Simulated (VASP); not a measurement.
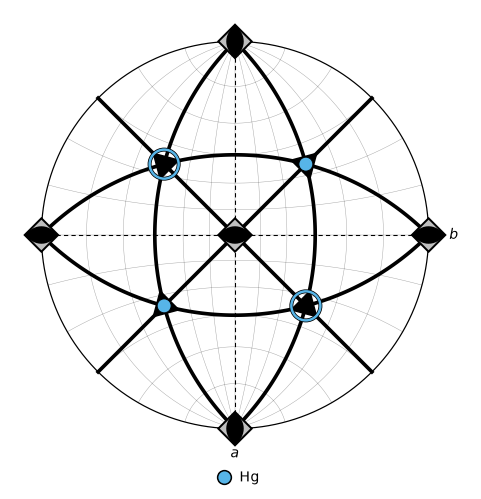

Crystal: HgS, coordinates from a relaxation with VASP Kohn-Sham DFT of a periodic cell, PBE, VASP PAW PBE potentials, gw (VASP). Directions from one sulfur atom at (1/4, 1/4, 1/4) to its bonded neighbours, in stereographic projection down c (filled: above the plane of the page or in it, open: below). Geometry calculated from the standardised cell; symmetry tolerance 0.002 Å.

Neighbours are counted up to 2.89 Å for Hg. The symmetry elements of the site are drawn in: heavy lines are mirror planes (a heavy rim: a mirror in the plane of the page); lens, triangle, square and hexagon are 2-, 3-, 4- and 6-fold axes, a lens in an open square is −4, a triangle in an open hexagon −6; thin dashed diameters join the ends of axes that lie in the page; a small open circle marks inversion.

```
CELL_PARAMETERS angstrom
5.99139 0.00000 0.00000
0.00000 5.99139 0.00000
0.00000 0.00000 5.99139
ATOMIC_POSITIONS crystal
Hg 0.00000 0.00000 0.00000
S 0.25000 0.25000 0.25000
Hg 0.00000 0.50000 0.50000
S 0.25000 0.75000 0.75000
Hg 0.50000 0.00000 0.50000
S 0.75000 0.25000 0.75000
Hg 0.50000 0.50000 0.00000
S 0.75000 0.75000 0.25000
```

Question: How many neighbours are there, and at what angles?

Answer: 4: 4 Hg at 2.59 Å. Angles between bonds: 109° (6×).

Question: What is the site's symmetry in the crystal?

Answer: Point group -43m (Td), order 24: three −4 axes, four threefold axes, six mirror planes. In No. 216, F-43m this is Wyckoff position 4c.

Timing: the PBE cell relaxation behind this (2 atoms in its input) took 3.5 min of wall time on one MPI rank of AMD EPYC 7R43 (Zen 3). Command: `mpirun -np 1 vasp_std > vasp.out`. The host was shared with other jobs, which can slow a run.
